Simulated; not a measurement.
System: Ta (slab).

The calculation's input:

```
crystal:
  lattice:
    - [5.9136804077, 0.0, 0.0]
    - [-2.9568402038, 5.1213974629, 0.0]
    - [0.0, 0.0, 25.1171998336]
  atoms:
    - { symbol: Ta, position: [0.3333333333, 0.1666666667, 0.318506842] }
    - { symbol: Ta, position: [0.3333333333, 0.6666666667, 0.318506842] }
    - { symbol: Ta, position: [0.8333333333, 0.1666666667, 0.318506842] }
    - { symbol: Ta, position: [0.8333333333, 0.6666666667, 0.318506842] }
    - { symbol: Ta, position: [0.8360413407, 0.4216580531, 0.4141623031] }
    - { symbol: Ta, position: [0.830003667, 0.9160229572, 0.412716599] }
    - { symbol: Ta, position: [0.3342207623, 0.4135724313, 0.4137296733] }
    - { symbol: Ta, position: [0.3373550647, 0.9131027915, 0.4130572825] }
    - { symbol: Ta, position: [0.0883336732, 0.4193516232, 0.515080887] }
    - { symbol: Ta, position: [0.0944150764, -0.0625565089, 0.5047261917] }
    - { symbol: Ta, position: [0.5893767409, 0.4221738492, 0.5145383407] }
    - { symbol: Ta, position: [0.5870327115, -0.0810284702, 0.5111180146] }
basis:
  ecutwfc: 420
kpoints:
  mp_grid: { grid: [4, 4, 1] }
hamiltonian:
  xc: pbe
  dispersion: d3bj
scf:
  occupations: { method: gaussian, width: 0.1 }
output:
  forces: true
  eigenvalues: true
  write_density: true
  volumetric_format: npy
efield:
  axis: 3
  dipole_correction: true
  ramp_width: 0.04
```

Run with:

```sh
dft run input.yaml --threads 4 --pin off --max-ram 10240MiB --backend cpu --events-out ev --progress --plain --runs-dir out
```

Not relaxed (largest force component 1.4 eV/Å).

The calculation used an electronic-structure code, DFT PBE+D3(BJ), scalar-relativistic, plane waves, PAW.

### What can the converged valence pseudo-density tell about the bonding?

Ta–Ta (2.78 Å): ρ is about 0.36 e/Å³ halfway.
Ta–Ta (2.80 Å): ρ is about 0.36 e/Å³ halfway.
Ta–Ta (2.96 Å): the density is about 0.28 e/Å³ at the midpoint.

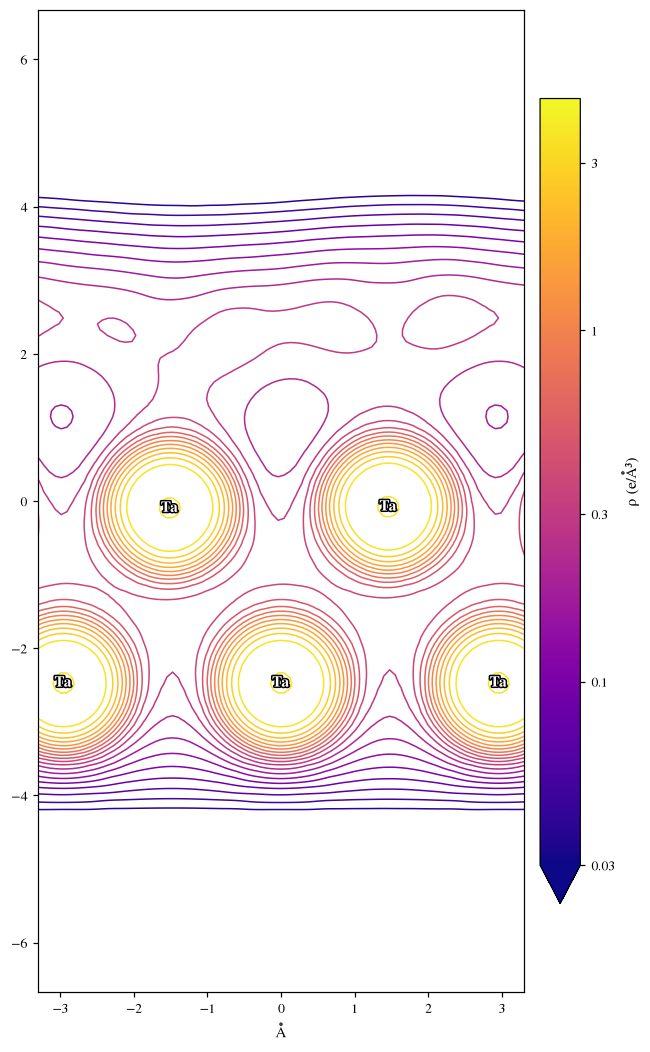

Computed valence pseudo-density on the (100) plane of the calculation cell, a cut from vacuum to vacuum. 

Cost: the PBE+D3(BJ) single point behind this (12 atoms in its input) needed 7.8 s of wall time on 4 threads of Intel Xeon 6975P-C (Granite Rapids), with a peak memory of 1.7 GiB. The host was shared with other jobs. The program was a development build.
